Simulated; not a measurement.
System: SnTe, space group Fm-3m (No. 225).

Structure:
```yaml
crystal:
  lattice:
    - [0.00000, 3.15650, 3.15650]
    - [3.15650, 0.00000, 3.15650]
    - [3.15650, 3.15650, 0.00000]
  atoms:
    - { symbol: Sn, position: [0.00000, 0.00000, 0.00000] }
    - { symbol: Te, position: [0.50000, 0.50000, 0.50000] }
```

Input of one of the runs behind the figure:
```
crystal:
  lattice:
    - [0.0, 3.1565, 3.1565]
    - [3.1565, 0.0, 3.1565]
    - [3.1565, 3.1565, 0.0]
  atoms:
    - { symbol: Sn, position: [0.0, 0.0, 0.0] }
    - { symbol: Te, position: [0.5, 0.5, 0.5] }
kpoints:
  mp_grid: { grid: [11, 11, 11] }
  band_path:
    path:
      - [0.0, 0.0, 0.0]
      - [0.5, 0.0, 0.5]
      - [0.625, 0.25, 0.625]
      - [0.375, 0.375, 0.75]
      - [0.0, 0.0, 0.0]
      - [0.5, 0.5, 0.5]
      - [0.5, 0.25, 0.75]
      - [0.5, 0.0, 0.5]
    npoints: 8
scf:
  occupations: { method: fermi_dirac, width: 0.08 }
hamiltonian:
  xc: pbesol
  pseudopotentials: { kind: all_electron, datasets: crystal }
output:
  forces: true
  stress: true
  eigenvalues: true
  efg: { contact_densities: true }
```

Command:
```bash
dft run input.yaml --threads 1 --pin off --max-ram 3072MiB --backend cpu --events-out ev --progress --plain --runs-dir out
```

Computed with an electronic-structure code: periodic Kohn-Sham DFT of a crystal at fixed atoms, scaled to the stated factor times the given cell; pressure positive in compression. Level: PBEsol.

- method: all-electron PAW
- relativity: scalar
- k mesh: 11×11×11
- occupations: Fermi–Dirac
- smearing width: 0.08 eV
- nucleus: Gaussian

V(given) is 31.45 Å³/atom.

Predict the pressure against V/V(given). The V/V(given) takes the values 0.94, 0.96, 0.98, 0.99, 1.00, 1.01, 1.02, 1.04, 1.06.

The pressure falls from 2.648 GPa at V/V(given) 0.94 to −2.814 GPa at 1.06, and changes sign near 0.99. The volume at zero pressure from a fit of the pressures is 31.1 Å³/atom. The bulk modulus from that fit is 47 GPa.

```tsv
V/V(given)	pressure (GPa)
0.94	2.648
0.96	1.470
0.98	0.415
0.99	-0.070
1.00	-0.529
1.01	-0.964
1.02	-1.376
1.04	-2.134
1.06	-2.814
```

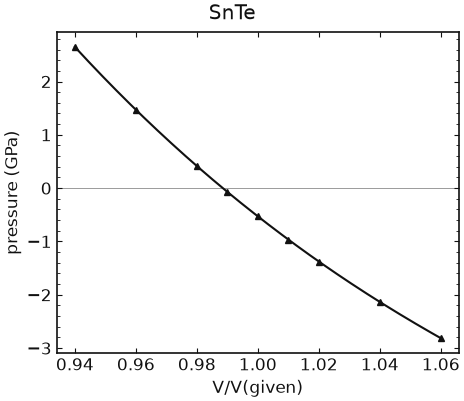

Note: no spin-orbit coupling on heavy atoms; small gap, it may come from the mesh.

Time and hardware: 9 timed runs behind this (inputs of 2 atoms) took 5.7 to 13 s of wall time each (median 6.6 s), on one thread of Intel Xeon Platinum 8488C (Sapphire Rapids). The hosts were shared with other jobs. The program was a development build.
